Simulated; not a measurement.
# NbN: single-point calculation

System: NbN (P6₃/mmc, 4 atoms in the cell).
Method: DFT, PBE, plane waves, PAW, spin-orbit coupling.

The structure derives from an entry of the Crystallography Open Database.

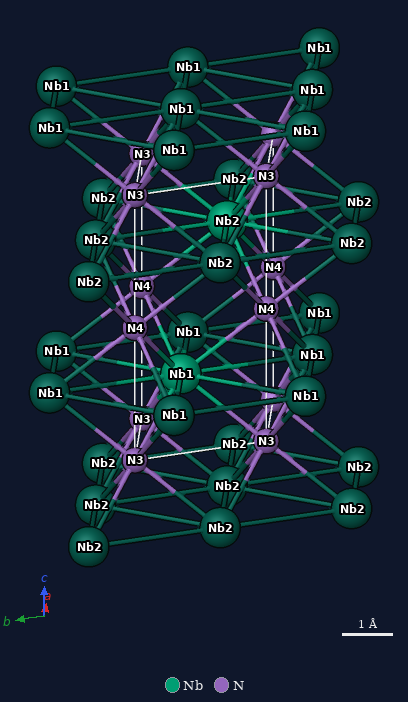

Fig. 1: The input geometry (ball-and-stick view of the cell of the calculation, seen at an oblique angle; neighbours outside the cell are drawn fainter; atoms are numbered from 1 in the order of the input). An atom can appear more than once, as a periodic image. Near neighbours in the periodic cell (some may lie outside the picture): Nb has 6 N at 2.21 Å and 6 Nb at 2.98 Å; N has 6 Nb at 2.21 Å.

**Input**
```yaml
crystal:
  lattice:
    - [2.983057058069, 2.886748196878e-11, 0.0]
    - [-1.49152852906, 2.583403193212, 0.0]
    - [0.0, 0.0, 5.5699740294]
  atoms:
    - { symbol: Nb, position: [0.3333333333333, 0.6666666666667, 0.25], spin: 2.0, spin_axis: [0.0, 0.0, 1.0] }
    - { symbol: Nb, position: [0.6666666666667, 0.3333333333333, 0.75], spin: 2.0, spin_axis: [0.0, 0.0, 1.0] }
    - { symbol: "N", position: [0.0, 0.0, 0.0] }
    - { symbol: "N", position: [0.0, 0.0, 0.5] }
basis:
  ecutwfc: 420
  ecutrho_ratio: 4
kpoints:
  mp_grid: { grid: [14, 14, 6] }
hamiltonian:
  xc: pbe
scf:
  occupations: { method: gaussian, width: 0.05 }
  NELM: 0.3
  max_iter: 75
output:
  forces: true
  stress: true
magnetization:
  noncollinear: true
  spin_orbit: true
```

Command:
```bash
dft run input.yaml --threads 4 --pin off --max-ram 7168MiB --backend cpu --events-out ev --progress --plain --runs-dir out
```

**What the program printed**
```
Error: YAML parse error: error: line 20 column 3: unknown field `NELM`, expected one of max_iter, algorithm, n_extra_bands, self_checks, convergence, lower_state_search, omitted_lower_state_checks, lower_solution_reach, mixing, occupations, eigensolver, initial_density, exx
  --> <input>:20:3
   |
18 | scf:
19 |   occupations: { method: gaussian, width: 0.05 }
20 |   NELM: 0.3
   |   ^ unknown field `NELM`, expected one of max_iter, algorithm, n_extra_bands, self_checks, convergence, lower_state_search, omitted_lower_state_checks, lower_solution_reach, mixing, occupations, eigensolver, initial_density, exx
21 |   max_iter: 75
22 | output:
   |
```

**What the run reported**

| quantity | value |
| --- | --- |
| outcome | refused by the program |
| space group (tolerance 0.01 Å) | P6₃/mmc (194) |
| hardware | 4 threads of Arm Neoverse V2, 24 GiB of memory available, shared host |

**Diagnosis**

This input holds a deliberate fault: a keyword of another program (`scf.NELM`). The program refused the input: “YAML parse error: error: line 20 column 3: unknown field `NELM`, expected one of max_iter, algorithm, n_extra_bands, self_checks, convergence, lower_state_search, omitted_lower_state_checks, lower_solution_reach, mixing, occupations, eigensolver, initial_density, exx --> <input>:20:3 | 18 | scf: 19 | occupations: { …”

Time and hardware: the run behind this (4 atoms in its input) lasted 0.02 s of wall time on 4 threads of Arm Neoverse V2. The machine was shared, so the time is rough. The program was a development build.
